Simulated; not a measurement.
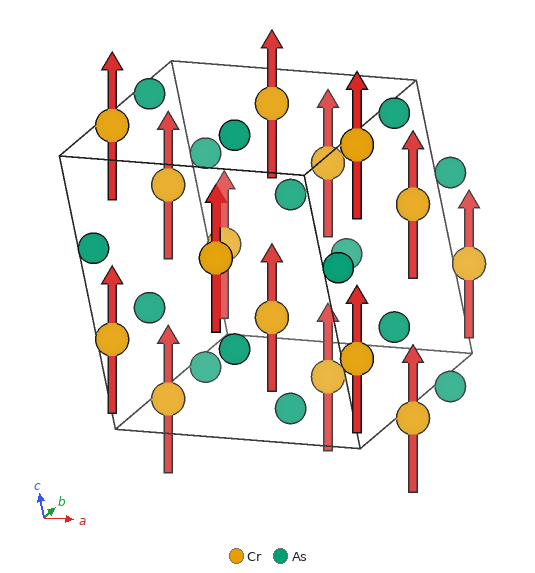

An orthographic spheres-only view of the structure, slightly off an axis. The wireframe shows the simulation cell. Arrows are the site magnetic moments above 0.25 μB (those induced on non-metal atoms are left out); longer means larger, and red and blue are up and down (without spin-orbit coupling the axis itself is arbitrary).

This is the state reached for CrAs. Calculation details: DFT PBE, scalar-relativistic, plane waves, PAW; 420 eV cutoff, a 6×6×6 grid in reciprocal space, Gaussian smearing of 0.1 eV, collinear spins.

**What is the magnetic arrangement?**

Ferromagnetic (within this cell). Site moments: 6 Cr +2.9 μB. The net spin moment of the whole cell is 17.9 μB, including what lies between the atoms and on sites without an arrow.

The structure was taken from a structure listed in the Materials Project, with elements exchanged, so it need not be a known form of the compound. The geometry was optimised with the program, DFT PBE, scalar-relativistic, plane waves, PAW.

The PBE cell relaxation behind this (12 atoms in its input) took 2.4 min (wall time) on 2 threads of Intel Xeon Platinum 8259CL (Skylake/Cascade Lake), with a peak memory of 1.5 GiB. The host was shared with other jobs. The program was a development build.
